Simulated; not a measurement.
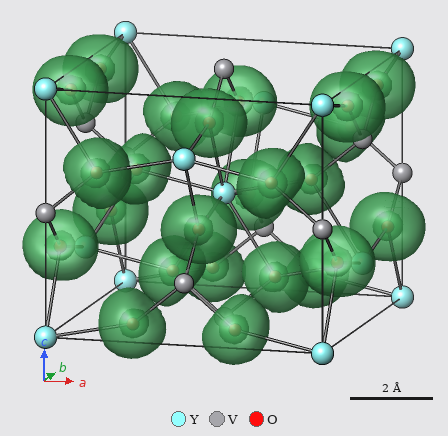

Figure 1: YVO₄. Isosurface of the electron localisation function at 0.7 (green), seen slightly off an axis. Only the valence region is drawn (cores and ρ < 0.01 e/Å³ removed). Sticks mark near contacts.

Space group I4₁/amd; a cell that goes back to a database of computed crystals (as listed there, or changed since), not necessarily the ambient phase; computed without spin polarisation; Hubbard U of 3.25 eV on V d only.

All numbers below come from DFT PBEsol+U, scalar-relativistic, plane waves, PAW.

### Describe the localisation domains.

The surface consists of 16 regions wrapped around O (the valence shell of each), counted in one cell of 24 atoms. Regions shared between cells count once. Profiles from the grid: V–O (1.71 Å): the ELF peaks at about 0.80 in the valence shell of O, 0.5 Å from its nucleus, and is about 0.30 at the midpoint (no localised pair shows between them). Y–O (2.29 Å): the ELF peaks at about 0.85 in the valence shell of O, 0.6 Å from its nucleus, and drops to about 0.15 between the two atoms (a largely ionic contact).

### Does the calculation make it a metal, or give it a gap?

It is gapped, with a Kohn–Sham gap of 3.6 eV at the computed k-points (the band edges may lie off the mesh, which would make the gap smaller).

Timing: the PBEsol+U single point behind this (24 atoms in its input) took 1.8 s of wall time on 8 threads of Arm Neoverse V2, with a peak memory of 0.58 GiB. Command: `dft run input.yaml --threads 8 --pin off --max-ram 16384MiB --backend cpu --events-out ev --progress --plain --runs-dir out`. The host was shared, so the time is rough. The program was a development build.
